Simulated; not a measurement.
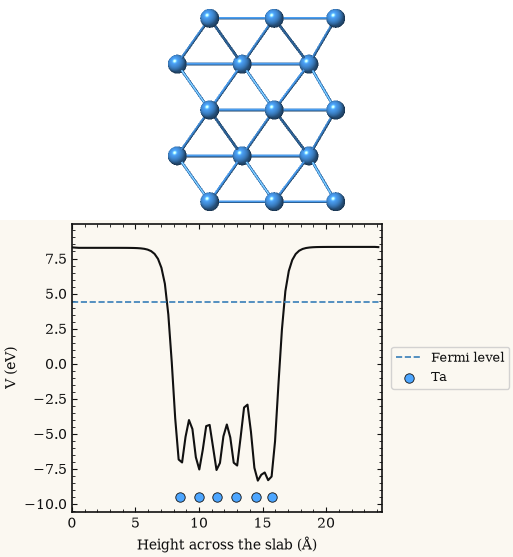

Plane-averaged electrostatic potential energy of an electron across the slab; circles at the bottom mark the heights of the atoms (positions after relaxation). The structure is drawn too. System: a (110) slab cut from Ta (Fm-3m), 6 atoms in the cell. Level of theory: DFT PBEsol, scalar-relativistic, plane waves, PAW, no spin polarisation, 10×7×1 k mesh, 420 eV cutoff, Gaussian smearing of 0.1 eV.

The work function is 3.94 eV at the right face and 3.87 eV at the left. The vacuum levels differ by 0.07 eV, so the slab carries a dipole along its normal. Atoms held fixed in the relaxation can make the faces differ, or add to their difference. The outermost atoms are 7.2 Å apart, which leaves 17.2 Å of vacuum in a cell 24.4 Å high.

Spin-orbit coupling is left out, which matters for Ta.

Cost: a run of the PBEsol relaxation behind this (6 atoms in its input) took 1.8 min of wall time on one thread of Intel Xeon Platinum 8259CL (Skylake/Cascade Lake), with a peak memory of 0.63 GiB. The host was shared, and the program was a development build.
